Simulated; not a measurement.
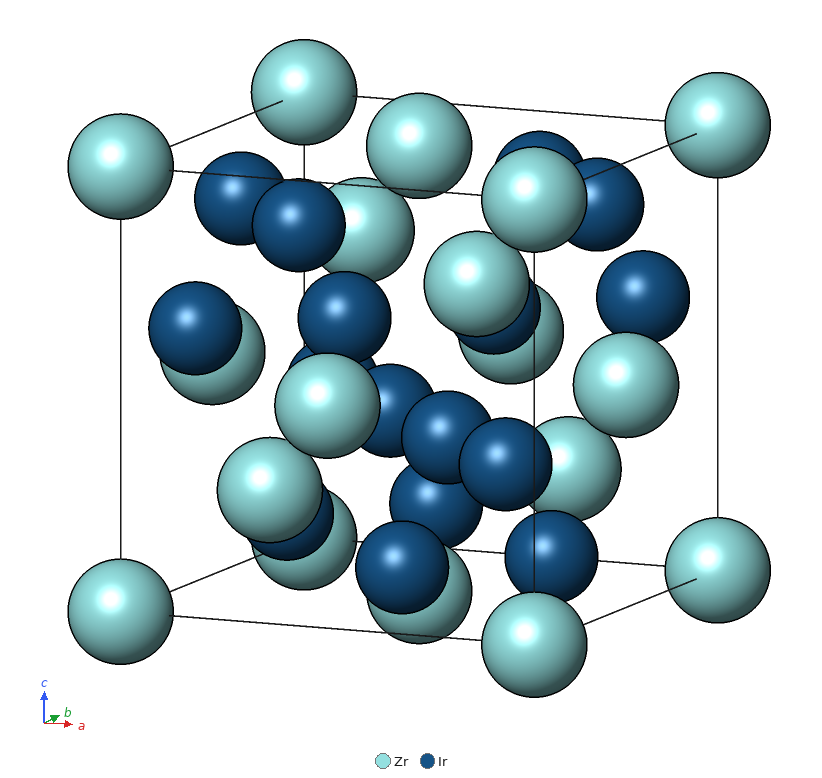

Shown here is a spheres-only view of the crystal, taken slightly off an axis. The parallelepiped is the conventional unit cell.

ZrIr2, cubic Laves phase (C15, MgCu₂ type), space group Fd-3m (No. 227), a = 7.423 Å, b = 7.423 Å, c = 7.423 Å, α = 90.00°, β = 90.00°, γ = 90.00°. It goes back to a structure as deposited in the Crystallography Open Database. Earlier steps of the study may have refined or changed the cell and positions. It was the input of a calculation with the program.

This one geometry was computed with an electronic-structure code (DFT, plane waves, PAW) at four levels of theory: PBE, r2SCAN, PBEsol and PBE with spin-orbit coupling.

**Which level gives the highest pressure at this volume, and what does that say about its equilibrium volume?**

Highest: PBE (0.0 GPa) and PBE with spin-orbit coupling (0.1 GPa), which points to the largest equilibrium volume. Lowest, with the smallest volume: PBEsol (-7.9 GPa). Levels within 0.5 GPa of each other can't be told apart.

**How does the band gap change with the level of theory?**

All levels give a metal.

**Collect the results in a table.**

| level | cutoff (eV) | k-mesh of the run's cell | gap (eV) | pressure (GPa) |
| --- | --- | --- | --- | --- |
| PBE | 420 | 8×8×8 | metal | 0.0 |
| r2SCAN | 500 | 8×8×8 | metal | -4.0 |
| PBEsol | 420 | 8×8×8 | metal | -7.9 |
| PBE with spin-orbit coupling | 420 | 8×8×8 | metal | 0.1 |

Gaps are taken on the k-mesh, the band path or extra points of each run.

Wall time of the runs with 6 atoms in the input: PBEsol single point, 2.7 min; PBE single point, 2.7 min; r2SCAN single point, 4 min; PBE single point with spin-orbit coupling, 6.2 min. They ran on one thread of Intel Xeon at 2.5 GHz (Skylake/Cascade Lake). This isn't a like-for-like benchmark. The hosts were shared with other jobs. The program was a development build.
